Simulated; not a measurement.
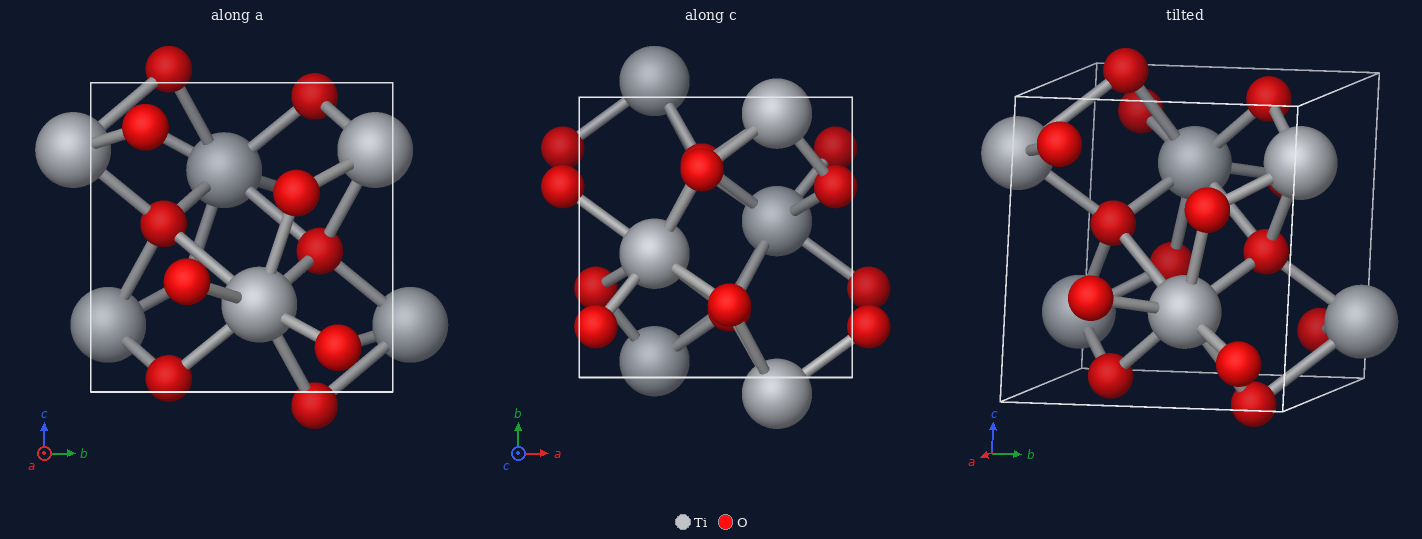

The figure gives a ball-and-stick picture of the atoms, viewed along the a axis, along the c axis and slightly off an axis. The wireframe shows the conventional unit cell.

Edges and angles: a = 5.011 Å, b = 5.063 Å, c = 5.268 Å, α = 90.00°, β = 100.27°, γ = 90.00°.

Bonding distances used: O–Ti up to 2.51 Å (cut-off distances).

### Find the formula by counting the atoms in the cell.

TiO₂. The cell holds 4 Ti, 8 O, counting shared atoms by their share.

### Describe the environment of the Ti atoms.

Seven O at about 1.9 to 2.4 Å. Some metal-metal contacts may not be counted.

### What kind of network do the bonds form?

The bonds build a three-dimensional framework.

Starting structure: a structure listed in the Materials Project. The cell was then strained or its atoms displaced on purpose. It was set up as input for a calculation with the program.

Cost: the PBE fixed-volume relaxation behind this (12 atoms in its input) was stopped at its time limit after 2 min of wall time on 2 threads of Arm Neoverse V2, with a peak memory of 0.72 GiB. The host was shared with other jobs. The program was a development build.
